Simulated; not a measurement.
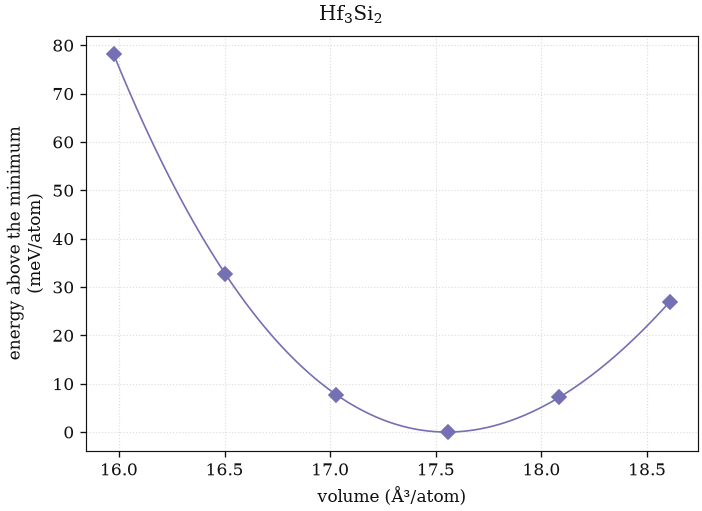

The figure shows the energy above the minimum against volume for Hf₃Si₂, space group P4/mbm (No. 127).

Starting cell:
```yaml
crystal:
  lattice:
    - [6.97646, 0.00000, 0.00000]
    - [0.00000, 6.97646, 0.00000]
    - [0.00000, 0.00000, 3.60703]
  atoms:
    - { symbol: Hf, position: [0.67386, 0.82614, 0.50000] }
    - { symbol: Hf, position: [0.82614, 0.32614, 0.50000] }
    - { symbol: Hf, position: [0.32614, 0.17386, 0.50000] }
    - { symbol: Hf, position: [0.17386, 0.67386, 0.50000] }
    - { symbol: Hf, position: [0.50000, 0.50000, 0.00000] }
    - { symbol: Hf, position: [0.00000, 0.00000, 0.00000] }
    - { symbol: Si, position: [0.62381, 0.12381, 0.00000] }
    - { symbol: Si, position: [0.87619, 0.62381, 0.00000] }
    - { symbol: Si, position: [0.12381, 0.37619, 0.00000] }
    - { symbol: Si, position: [0.37619, 0.87619, 0.00000] }
```

Method: third-order Birch-Murnaghan fit to density functional energies at scaled volumes of the given relaxed cell, shape and atoms relaxed at each volume (as far as symmetry leaves them free); energies count from the fitted minimum; plane waves with PAW datasets, Γ-centred k mesh. Level: PBEsol, no spin polarisation.

```tsv
setting	value
wave cutoff	420 eV
k mesh	6×6×10
occupations	Gaussian
smearing width	0.1 eV
```

From this curve and the settings, what does the calculation give for the pressure at the same points?

The pressure falls from 17.14 GPa at volume 15.976 Å³/atom to −7.75 GPa at 18.609 Å³/atom, and changes sign near 17.56 Å³/atom.

| volume (Å³/atom) | pressure (GPa) |
| --- | --- |
| 15.976 | 17.14 |
| 16.502 | 10.56 |
| 17.029 | 4.89 |
| 17.556 | 0.01 |
| 18.082 | −4.17 |
| 18.609 | −7.75 |

Wall times with 10 atoms in the input, where recorded: PBEsol fixed-volume relaxation (5 runs), 2.6 to 3 min each; PBEsol cell relaxation, 5.5 min. They ran on 2 threads of Arm Neoverse V2. Launch command: `dft run input.yaml --threads 2 --pin off --max-ram 5120MiB --backend cpu --events-out ev --progress --plain --runs-dir out`. This isn't a like-for-like benchmark. The hosts were shared, so the times are rough. The program was a development build.
